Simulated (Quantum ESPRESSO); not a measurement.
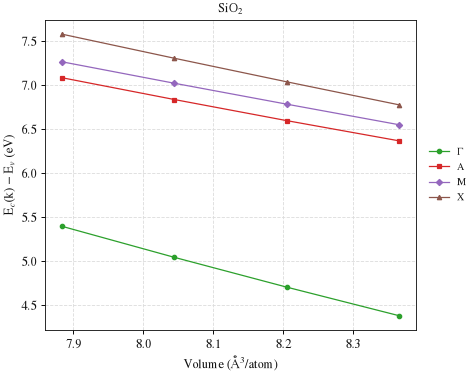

Lowest conduction level at each named k point, counted from the valence-band top at Γ.

System: rutile-type SiO2, space group P4_2/mnm, 6 atoms in the cell. The cell is scaled at fixed shape and fractional positions. At 8.21 Å³/atom, a = 4.261 Å, c = 2.711 Å (tetragonal axes). Computed with Quantum ESPRESSO 7.5: PBE, SSSP 1.3 efficiency PBE, no spin polarisation, no spin-orbit coupling, 6×6×10 k mesh, 748 eV cutoff, Fermi-Dirac smearing of 0.05 eV.

### How does each level move from 7.88 Å³/atom to 8.37 Å³/atom?

Γ falls by 1.02 eV, A falls by 0.71 eV, M falls by 0.71 eV and X falls by 0.80 eV.

### What are the deformation potentials dE/d ln V?

Straight lines against ln V have slopes of −17.1 eV at Γ, −12.1 eV at A, −12.0 eV at M and −13.5 eV at X.

### Which of these conduction levels is lowest, and does that change?

The lowest is the one at Γ, over the whole range, so among these points the gap stays direct.

The values:
| volume | Γ (eV) | A (eV) | M (eV) | X (eV) | pressure (GPa) |
| --- | --- | --- | --- | --- | --- |
| 7.88 Å³/atom | 5.40 | 7.08 | 7.27 | 7.58 | 6.5 |
| 8.04 Å³/atom | 5.04 | 6.84 | 7.02 | 7.31 | 0.1 |
| 8.21 Å³/atom | 4.70 | 6.60 | 6.78 | 7.04 | −5.6 |
| 8.37 Å³/atom | 4.38 | 6.37 | 6.55 | 6.78 | −10.7 |

LDA, GGA and most meta-GGA functionals understate gaps. The usual form of SiO2 is α-quartz.

Run times: 4 timed runs behind this (PBE single point; inputs of 6 atoms) needed 16 to 21 s of wall time each, on 2 MPI ranks of AMD EPYC 9R45 (Zen 5). The hosts were shared with other jobs.
